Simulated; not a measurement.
# Energy of SnO2 along a shift of atoms along one path

System: SnO2 (Pmn2₁, 6 atoms in the cell).
Method: DFT PBE, scalar-relativistic, plane waves, PAW, PAW set soft_1, no spin polarisation.

The 7 runs differ only in the geometry, by a shift of atoms along one path in a fixed cell. The shift s is measured from run 4: O6 moves along the Cartesian direction (0.71, −0.71, 0.00), and O3, O4 and O5 with it in fixed proportion. The structure derives from a Materials Project entry.

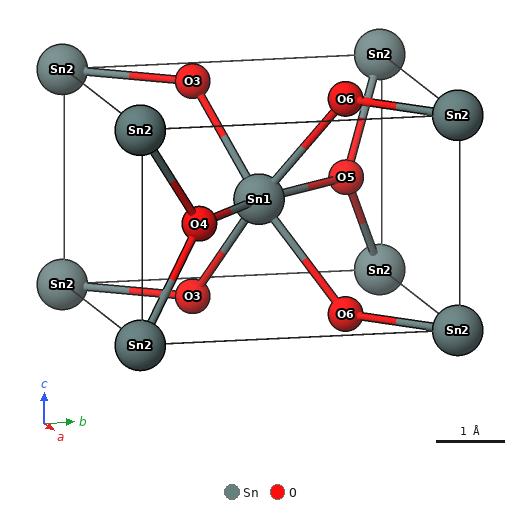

Figure 1. The structure of run 4 (ball-and-stick view of the cell of the calculation, seen slightly off an axis; atoms are numbered from 1 in the order of the input). An atom can appear more than once, as a periodic image.

## Input of run 4
```yaml
crystal:
  lattice:
    - [4.8277932898, 0.0, 0.0]
    - [0.0, 4.8278069739, 0.0]
    - [0.0, 0.0, 3.2379014683]
  atoms:
    - { symbol: Sn, position: [0.4940854925, 0.4923786679, 0.5] }
    - { symbol: Sn, position: [0.0059244324, -0.0076290438, 0.0] }
    - { symbol: O, position: [0.2829450386, 0.3349345202, 0.0] }
    - { symbol: O, position: [0.8301630237, 0.2216431448, 0.5] }
    - { symbol: O, position: [0.2170181409, 0.8349038142, 0.5] }
    - { symbol: O, position: [0.6698001558, 0.7216738508, 0.0] }
basis:
  ecutwfc: 520.0
kpoints:
  mp_grid: { grid: [6, 6, 8] }
hamiltonian:
  xc: pbe
  pseudopotentials: { kind: paw, paw: { folder: soft_1 } }
scf:
  occupations: { method: gaussian, width: 0.05 }
output:
  forces: true
  stress: true
  eigenvalues: true
```

Command:
```bash
dft run input.yaml --threads 2 --pin off --max-ram 4096MiB --backend cpu --events-out ev --progress --plain --runs-dir out
```

Lattice vectors (Å) and fractional positions of run 4:
```
   4.827793    0.000000    0.000000
   0.000000    4.827807    0.000000
   0.000000    0.000000    3.237901
Sn  0.494085  0.492379  0.500000
Sn  0.005924 -0.007629  0.000000
O   0.282945  0.334935  0.000000
O   0.830163  0.221643  0.500000
O   0.217018  0.834904  0.500000
O   0.669800  0.721674  0.000000
```

Run 6 differs from it as follows:
```diff
-    - { symbol: O, position: [0.2829450386, 0.3349345202, 0.0] }
-    - { symbol: O, position: [0.8301630237, 0.2216431448, 0.5] }
-    - { symbol: O, position: [0.2170181409, 0.8349038142, 0.5] }
-    - { symbol: O, position: [0.6698001558, 0.7216738508, 0.0] }
+    - { symbol: O, position: [0.258337272, 0.3595392047, 0.0] }
+    - { symbol: O, position: [0.8055552571, 0.1970384603, 0.5] }
+    - { symbol: O, position: [0.2416259075, 0.8595084987, 0.5] }
+    - { symbol: O, position: [0.6944079224, 0.6970691663, 0.0] }
```

## Results, with one run withheld

| run | shift s of O6 (Å) | free energy per atom, from the lowest run given (meV) | pressure (GPa) | gap on the mesh (eV) | force along the path (eV/Å) |
| --- | --- | --- | --- | --- | --- |
| 1 | −0.2520 | 35.23 | −2.10 | 1.06 | 1.574 |
| 2 | −0.1680 | 17.57 | −1.08 | 0.96 | 0.986 |
| 3 | −0.0840 | 6.81 | −0.50 | 0.84 | 0.574 |
| 4 | 0.0000 | 1.11 | −0.41 | 0.74 | 0.246 |
| 5 | 0.0840 | 0.00 | −0.83 | 0.76 | −0.097 |
| 6 | 0.1680 | ? | ? | ? | ? |
| 7 | 0.2520 | 16.40 | −3.02 | 0.97 | −1.208 |

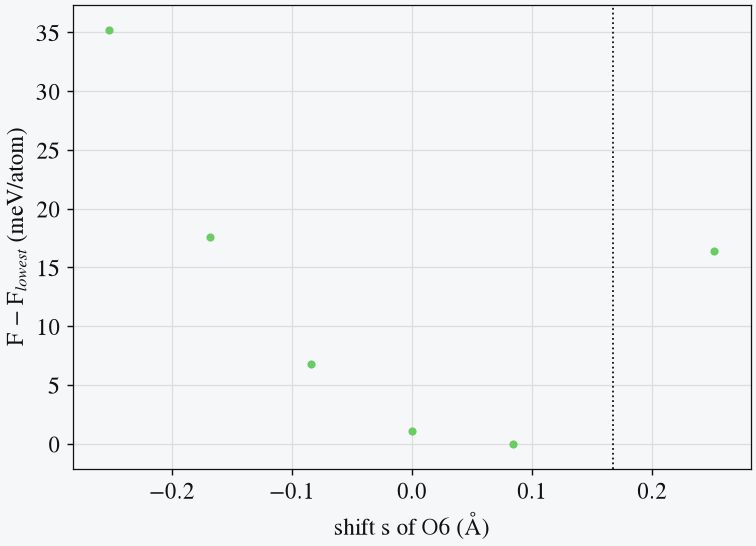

Figure 2. Free energy per atom of the runs given; the dotted line marks run 6.

Estimate the energy of run 6 from the others.

A cubic polynomial in the coordinate, fitted to the 6 runs given, misses them by at most 0.47 meV per atom. With x = s + 0.0280, it reads F = 2.0519 − 59.056 x + 393.74 x² − 1.8339 x³ (meV per atom). At run 6 it gives 5.59 meV per atom, and the run itself gives 4.36. The slope of the fit gives a force −dF/ds of −0.570 eV/Å along the path (summed over the atoms that move), and the printed forces give −0.552 eV/Å. The fit has its minimum at s = 0.0470 Å. The fit misses that run by 1.23 meV per atom. The gap on the mesh lies between 0.74 eV (run 4) and 1.06 eV (run 1); run 6 has 0.88 eV. These are gaps of this functional on this mesh, which can miss the band edges; they aren't the measured gap.

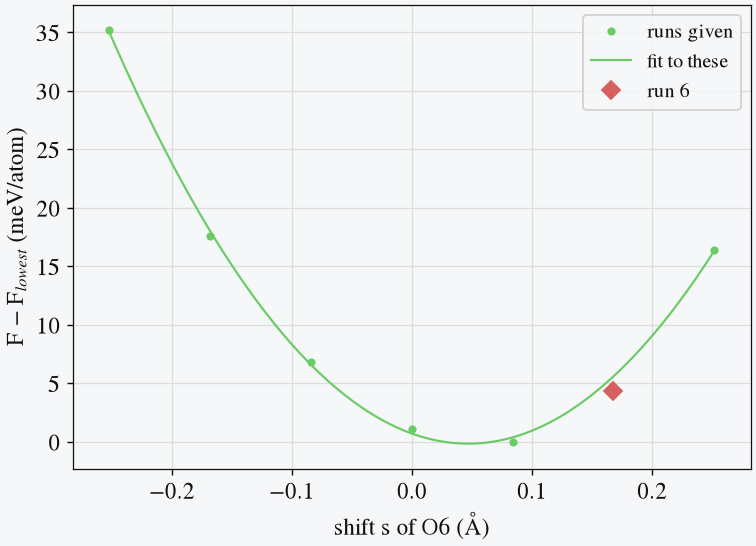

Figure 3. The fit and the withheld run.

## Output, shortened to warnings, some set-up lines, iterations and results (run 6)
```
Basis set: ecut = 520 eV, 1973 PW (Γ), exchange–correlation on 72×72×50 points (8 copies of the dense FFT grid, shifted against one another)
Symmetry: 2 space group operations
k-points: 100 of 288 (time reversal used)
Initial density: superposition of atomic densities (chi_scale 0.1, normalization cell, long waves kept (reshape's long-wave potential 0.00 eV rms))
[...]
SCF iter   1: F=—  HF=-14318.548901 eV  |F-HF|=—  |Δ(HF+E_count)|=         —  Δρ=7.23e-2  dr2=3.02e0  ethr=3.10e-3  ⟨swp⟩=6.1  Hψ=15530  notcnv=0  defer=7
SCF iter   2: F=—  HF=-14318.019009 eV  |F-HF|=—  |Δ(HF+E_count)|=   5.30e-1  Δρ=3.66e-2  dr2=7.78e-1  ethr=3.10e-3  ⟨swp⟩=3.0  Hψ=7015  notcnv=0  defer=185
SCF iter   3: F=—  HF=-14317.907815 eV  |F-HF|=—  |Δ(HF+E_count)|=   1.11e-1  Δρ=5.73e-3  dr2=2.13e-2  ethr=1.50e-3  ⟨swp⟩=2.8  Hψ=5754  notcnv=0  defer=185
SCF iter   4: F=—  HF=-14317.914896 eV  |F-HF|=—  |Δ(HF+E_count)|=   7.08e-3  Δρ=1.02e-3  dr2=5.81e-4  ethr=4.10e-5  ⟨swp⟩=2.7  Hψ=5584  notcnv=0  defer=86
SCF iter   5: F=—  HF=-14317.915909 eV  |F-HF|=—  |Δ(HF+E_count)|=   1.01e-3  Δρ=2.06e-4  dr2=3.97e-5  ethr=1.12e-6  ⟨swp⟩=2.2  Hψ=4842  notcnv=0  defer=86
SCF iter   6: F=—  HF=-14317.915791 eV  |F-HF|=—  |Δ(HF+E_count)|=   1.18e-4  Δρ=6.49e-5  dr2=3.07e-6  ethr=7.63e-8  ⟨swp⟩=2.0  Hψ=5366  notcnv=0  defer=86
SCF iter   7: F=—  HF=-14317.915793 eV  |F-HF|=—  |Δ(HF+E_count)|=   2.29e-6  Δρ=1.17e-5  dr2=1.19e-7  ethr=5.90e-9  ⟨swp⟩=2.2  Hψ=4864  notcnv=0  defer=86
SCF iter   8: F=-14317.915793 eV  HF=-14317.915793 eV  |F-HF|=3.40e-9  |Δ(HF+E_count)|=   1.22e-7  Δρ=2.87e-6  dr2=5.50e-9  ethr=1.92e-10  ⟨swp⟩=10.6  Hψ=14397  notcnv=0
SCF 1 converged in 8 iterations: F = -14317.915793 eV  dr2 = 5.50e-9
SCF converged after 8 iterations
Free energy (F): -14317.915793 eV
Harris-Foulkes:  -14317.915793 eV  (|F-HF|=3.40e-9)
Internal energy: -14317.915793 eV  (E = F + TS)
E sigma→0 (E₀):  -14317.915793 eV
Fermi energy:    9.095767 eV
--- Per-component energies (eV) ---
  E_band       = -150.490143
  E_kinetic    = 1011.525982
  E_local      = -3223.121022  (includes V_loc(G=0)·N_el)
  E_nonlocal   = 500.181507
  E_hartree    = 1457.693470
  E_xc         = -534.650240
  E_vxc        = -522.265847  (∫ρ·V_xc dr)
  E_paw        = -9398.547796  (= ΣΔE_a)
  E_vpaw       = -832.199046  (= ΣTr[D̂ρ^β])
  E_aug_tail   = 0.001001  (compensation charges beyond the density's cutoff)
  E_ewald      = -4130.998694
  E_smearing   = -0.000000  (= −TS)
  E_closure    = -0.000000  (closes the sum)
  Σ components = -14317.915793   (vs F -14317.915793, Δ=0.00e0)
--- Forces (eV/Å), atoms counted from 1 ---
  atom   1  Sn     0.29420775     0.71364024     0.00000000
  atom   2  Sn    -0.29551242     0.71456703     0.00000000
  atom   3  O      0.46763899    -0.39143577     0.00000000
  atom   4  O     -0.14436992    -0.32285214     0.00000000
  atom   5  O     -0.46694893    -0.39060568     0.00000000
  atom   6  O      0.14498415    -0.32332470     0.00000000
  max |Σ_I F_I| component: 1.10e-5 eV/Å
--- Stress (GPa, compression-positive) ---
       -2.061541      -0.000357       0.000000
       -0.000357      -1.977780       0.000000
        0.000000       0.000000      -1.145922
  P = ⅓ Tr σ = -1.7284 GPa (-17.284 kbar)
```

Cost: 7 timed runs behind this (PBE single point; inputs of 6 atoms) took 30 to 32 s of wall time each (median 32 s), on 2 threads of Arm Neoverse N1. The hosts were shared, and the program was a development build.
